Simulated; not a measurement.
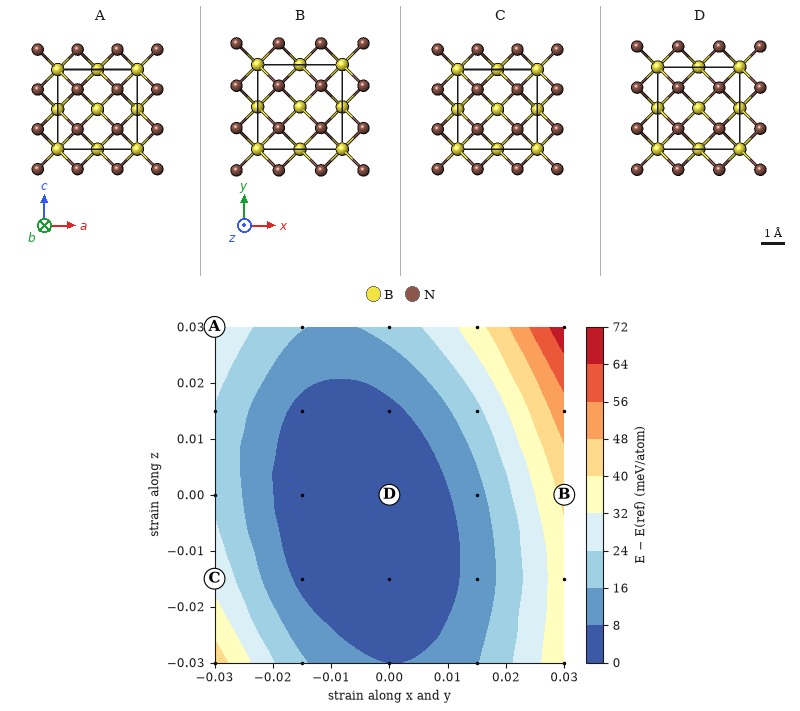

Solid BN (F-43m): the cell is strained equally along x and y and separately along z, with the atoms kept at their fractional coordinates. x, y and z are the Cartesian axes of the input. The map is interpolated between the computed points (dots). The lettered frames are marked on it. A ball-and-stick model of the conventional cell (4 times the calculation's cell), seen along the b axis. Lengths and directions refer to the drawn axes.

Computed with DFT r2SCAN, scalar-relativistic, plane waves, PAW. Set-up: plane-wave cutoff 500 eV; k-point mesh 12 × 12 × 12; occupations gaussian; smearing width 0.05 eV; no spin polarisation. Energies (free energies at the smearing named) are counted from the cell as listed in its source, which wasn't relaxed.

### What does the map show?

In pairs of (strain along x and y; strain along z): the lowest computed point lies at (0.000, 0.000) (0.0 meV/atom), the highest at (0.030, 0.030) (69.6 meV/atom). The valley is tilted: raising the in-plane strain is made harder by raising the strain along z. Over the ranges scanned the energy rises more along the first axis, the in-plane strain. The pressure runs from −33.2 GPa at (0.030, 0.030) to 35.2 GPa at (−0.030, −0.030). The frames lie at A (−0.030, 0.030): 31.2 meV/atom, B (0.030, 0.000): 41.9 meV/atom, C (−0.030, −0.015): 29.7 meV/atom, D (0.000, 0.000): 0.0 meV/atom.

Time and hardware: 25 of the runs behind this (r2SCAN single point; inputs of 2 atoms) needed 3.1 to 12 s of wall time each (median 7.3 s), on one thread of AMD EPYC (Zen 3) or Intel Xeon at 2.5 GHz (Skylake/Cascade Lake). Launch command: `dft run input.yaml --threads 1 --pin off --max-ram 2560MiB --backend cpu --events-out ev --progress --plain --runs-dir out`. The hosts were shared, and the program was a development build.
